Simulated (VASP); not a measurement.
## Density-of-states run, with input and output: Si

The run: density-of-states run of Si (2 atoms in the cell). Method and program: Kohn-Sham DFT of a periodic cell, BLYP with D4, VASP PAW PBE potentials, recommended, no spin polarisation (VASP 6.6.1).

The structure derives from a Materials Project entry. It belongs to a series of runs on one base structure; here: cell strained at random at fixed volume.

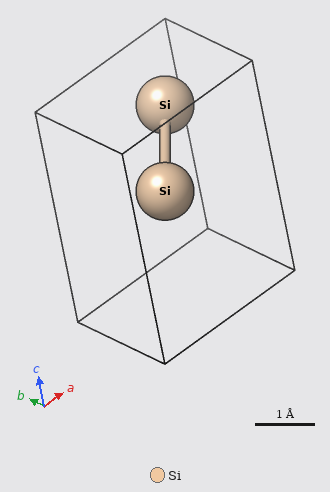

The structure (ball-and-stick view of the reduced cell, seen slightly off an axis).

**Summary**

```tsv
quantity	value
outcome	converged
space group (tolerance 0.01 Å)	C2/m (12)
electrons treated	8
free energy	−10.6916 eV
dispersion energy	−1.2582 eV
Fermi energy of the self-consistent step	6.426 eV
gap on the k-point mesh	0.68 eV
pressure	−0.66 GPa
largest force (length of the vector)	0.415 eV/Å
hardware	1 thread of AMD EPYC (Zen 5), 450 GiB of memory available, shared host
wall time	50 s
peak memory	0.18 GiB
```

**INCAR**
```
AGGAC = 1.000000
AGGAX = 1.000000
ALDAC = 0.000000
ENCUT = 520.000000
SIGMA = 0.050000
VDW_S6 = 1.000000
VDW_S8 = 2.340767
VDW_A1 = 0.444889
VDW_A2 = 4.093301
ALDAX = 1.000000
EDIFF = 1.00e-06
ALGO = Normal
GGA = B5
PREC = Accurate
ISIF = 2
ISMEAR = 0
LORBIT = 11
NBANDS = 11
NELM = 80
IVDW = 13
LASPH = .TRUE.
LCHARG = .FALSE.
LWAVE = .FALSE.
LREAL = .FALSE.
```

**KPOINTS**
```
KPOINTS created by Atomic Simulation Environment
0
Gamma
8 8 8
0 0 0
```

**POSCAR**
```
Si
 1.0000000000000000
     3.8115244499999998    0.0000000000000000    0.0000000000000000
     1.7808060082002857    3.3532757371237403    0.0000000000000000
     1.8679325370431383    1.0356340403738802    3.1554053357799798
 Si 
   2
Cartesian
  3.7301314976217119  2.1944548887488100  1.5777026678899899
  5.5951972464325683  3.2916823331232155  2.3665540018349849
```

Command:
```bash
python run.py
```

**OSZICAR**
```
N       E                     dE             d eps       ncg     rms          rms(c)
DAV:   1     0.103772335597E+02    0.10377E+02   -0.33557E+03  5720   0.593E+02
DAV:   2    -0.899316504430E+01   -0.19370E+02   -0.18584E+02  7563   0.872E+01
DAV:   3    -0.959285568252E+01   -0.59969E+00   -0.59789E+00  7265   0.139E+01
DAV:   4    -0.959789852098E+01   -0.50428E-02   -0.50422E-02  6908   0.159E+00
DAV:   5    -0.959795457595E+01   -0.56055E-04   -0.56054E-04  7222   0.156E-01    0.390E+00
DAV:   6    -0.948427311882E+01    0.11368E+00   -0.10997E-01  6536   0.146E+00    0.246E+00
DAV:   7    -0.943252582745E+01    0.51747E-01   -0.24382E-01  6626   0.215E+00    0.328E-01
DAV:   8    -0.943346242742E+01   -0.93660E-03   -0.11216E-02  6565   0.569E-01    0.109E-01
DAV:   9    -0.943338780932E+01    0.74618E-04   -0.73268E-04  7125   0.143E-01    0.403E-02
DAV:  10    -0.943339761556E+01   -0.98062E-05   -0.46800E-05  6724   0.400E-02    0.104E-02
DAV:  11    -0.943340148998E+01   -0.38744E-05   -0.45511E-06  6677   0.153E-02    0.428E-03
DAV:  12    -0.943340170382E+01   -0.21385E-06   -0.14506E-07  4343   0.238E-03
   1 F= -.10691556E+02 E0= -.10691556E+02  d E =-.954976E-12
```

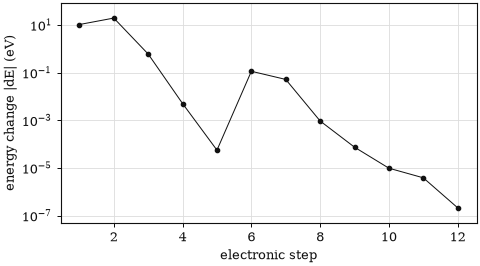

Convergence of the self-consistent field: energy change |dE| against the electronic step. It takes 12 electronic steps. The density is held fixed in the first few steps, and dE rises again when its update begins.

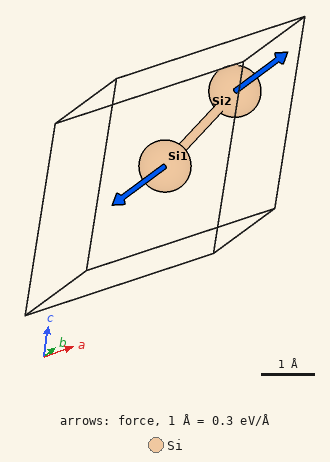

Forces on the atoms as blue arrows (ball-and-stick view of the reduced cell, seen slightly off an axis; atoms are numbered from 1 in the order of the input). The largest act on Si1, Si2 (0.42 eV/Å). The geometry is not a stationary point of this energy.

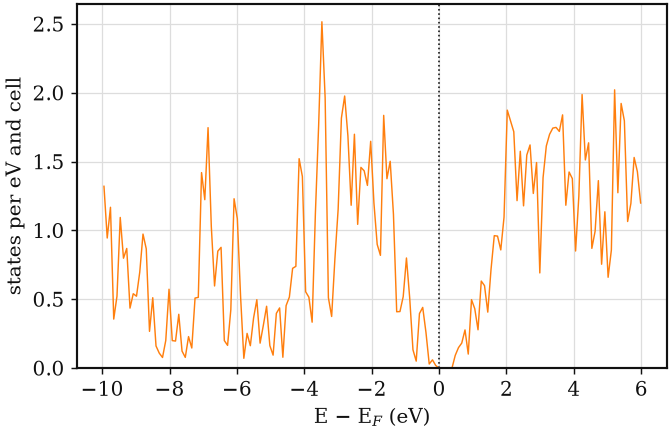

Density of states from the levels on the mesh of the run, whose fine structure reflects that mesh, with energies from the Fermi level of the run. At the top of the window the curve may fall because the computed bands end.
